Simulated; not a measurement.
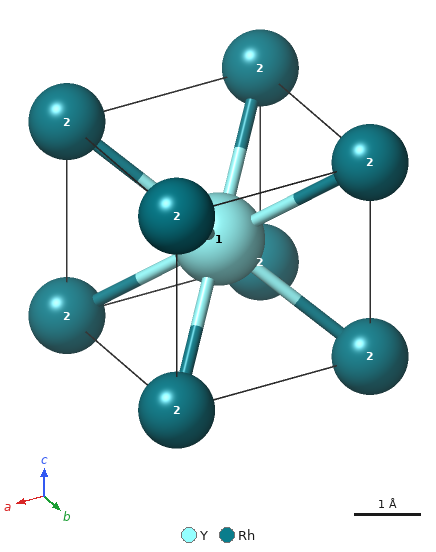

Reference structure: a symmetric starting cell of YRh. A ball-and-stick model of the cell of the calculation, seen from a free direction.

Level of theory: DFT PBEsol, scalar-relativistic, plane waves, PAW. Set-up: plane-wave cutoff 420 eV; k-point mesh 12 × 12 × 12; occupations gaussian; smearing width 0.1 eV; no spin polarisation.

The variant: All lengths are scaled by +1.2 % (volume +3.6 %), the atoms keeping their fractional coordinates. No relaxation follows. The starting cell wasn't computed here and needn't be at equilibrium, so the pressure needn't be due to the change alone.

Q: Predict the response.

A: The pressure is −6.0 GPa (not all of it need come from the change, since the unchanged cell can be under pressure at this level too). All forces vanish by symmetry. Some distances before and after: Rh–Y 2.951 → 2.986 Å. The space group stays Pm-3m (No. 221).

The PBEsol single point behind this (2 atoms in its input) took 3.9 s (wall time) on one thread (processor not recorded). Launch command: `dft run input.yaml --threads 1 --pin off --max-ram 1331MiB --backend cpu --events-out ev --progress --plain --runs-dir out`. The program was a development build.
